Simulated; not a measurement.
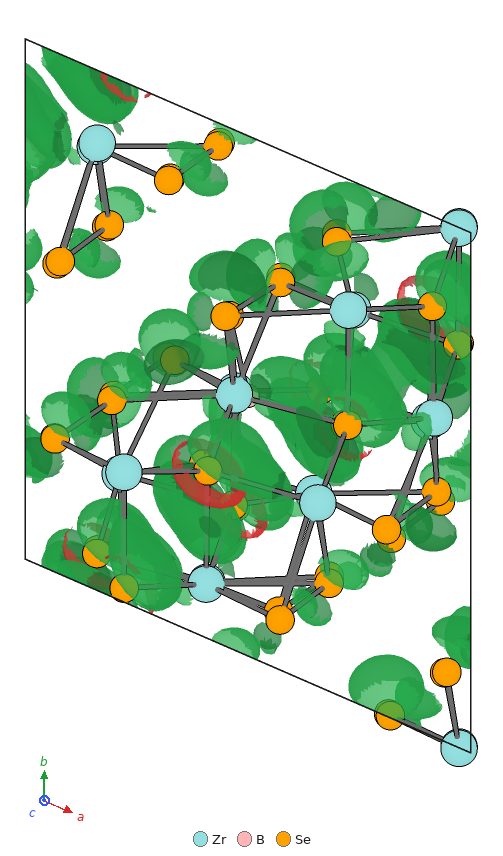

The picture shows: B on a selenium site in ZrSe3 (64-site supercell, charge −1 at the neutral defect's positions). Change of density from the neutral defect, for each electron added, positive where density is gained: green surfaces at +0.002 and red ones at −0.002 1/Å³, in the supercell (defect at the centre) seen along the c axis (the regions close to the nuclei are left out). Cores are masked to 1.0 Å (Zr), 0.7 Å (B) and 0.8 Å (Se).

Host space group P2_1/m; k mesh 1×1×1 (Γ alone, too coarse to place levels well against the band edges), Gaussian smearing of 0.05 eV; spin-polarised; the charge is compensated by a uniform background, with no correction for the cell's size. The B atom has relaxed 1.9 Å away from where it was put; distances are from its end position. The defect started at one place with small seeded moments; other sites and spin states weren't tried.

These are results of DFT PBE, scalar-relativistic, plane waves, PAW, not measurements.

Core electrons are frozen (PAW), so the fields are smoothed inside the atomic spheres.

Where does the charge come from or go?

The map is the change of the whole density, so it holds the host's screening as well as the carrier: under 10 % of it stands above the even share that like atoms far from the site hold, and under 10 % lies on the four atoms within 2.2 Å of the site, out of 64.
Shares are sums over atomic cells sized by the Bader volumes.
Neither charge state keeps a moment in this calculation; in the one with an odd electron count both spins share partly filled bands, which isn't shown to be the ground state.
The neutral cell has no gap at its Fermi level: its highest electrons sit in a partly filled band, so moments needn't be whole; PBE's narrow gaps, its spreading of carriers and the small cell can add to this.

Timing: 4 timed runs behind this (inputs of 64 atoms) needed 13 s to 9.4 min of wall time each, on 8 threads of Arm Neoverse V2. Launch command: `dft run input.yaml --threads 8 --pin off --max-ram 16384MiB --backend cpu --events-out ev --progress --plain --runs-dir out`. The machines were shared, so the times are rough. The program was a development build.
